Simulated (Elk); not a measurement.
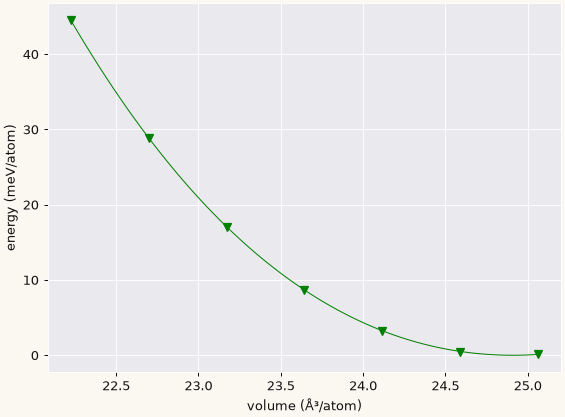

The picture above shows the energy against volume for AgBr, space group Fm-3m (No. 225).

Starting cell:
```cif
data_structure
_symmetry_space_group_name_H-M 'P 1'
_symmetry_Int_Tables_number 1
_cell_length_a 4.0590
_cell_length_b 4.0590
_cell_length_c 4.0590
_cell_angle_alpha 60.000
_cell_angle_beta 60.000
_cell_angle_gamma 60.000
_cell_volume 47.29
loop_
_atom_site_label
_atom_site_type_symbol
_atom_site_fract_x
_atom_site_fract_y
_atom_site_fract_z
_atom_site_occupancy
Ag1 Ag 0.00000 0.00000 0.00000 1
Br1 Br 0.50000 0.50000 0.50000 1
```

Method: all-electron LAPW DFT, no spin polarisation; energies at scaled volumes of the given cell, shape and fractions fixed, counted from the fit's minimum, third-order Birch-Murnaghan fit (Elk 11.2.3 (patched build)). Level: PBE.

```tsv
setting	value
k mesh	8×8×8
occupations	Fermi–Dirac
smearing width	0.05 eV
potentials	APW+lo converged
program settings	rgkmax 10
```

This calculation gives: equilibrium volume 24.91 Å³/atom and bulk modulus 38.7 GPa.

Now Ag is replaced by Li on all its sites, which gives LiBr in the same structure. How do these quantities change?

The equilibrium volume falls from 24.91 to 20.92 Å³/atom (−16 %) and the bulk modulus falls from 38.7 to 25.8 GPa (−33 %).

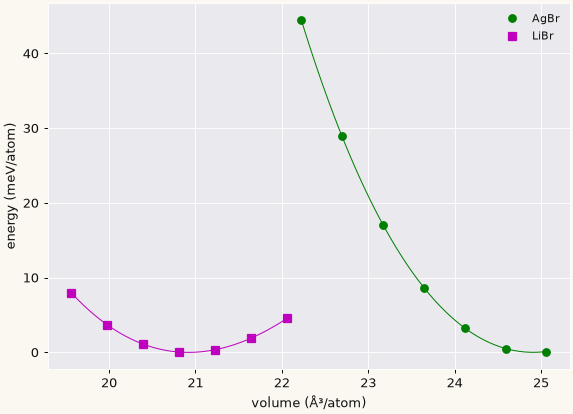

The two results together.

V0 and the bulk modulus come from third-order Birch–Murnaghan fits.

Of two timed runs behind this (PBE single point; inputs of 2 atoms), the shorter needed 2.5 min of wall time and the longer 3.6 min, on 4 threads of Arm Neoverse V1 or Arm Neoverse V2. Launch command: `OMP_NUM_THREADS=4 elk`. The hosts were shared with other jobs.
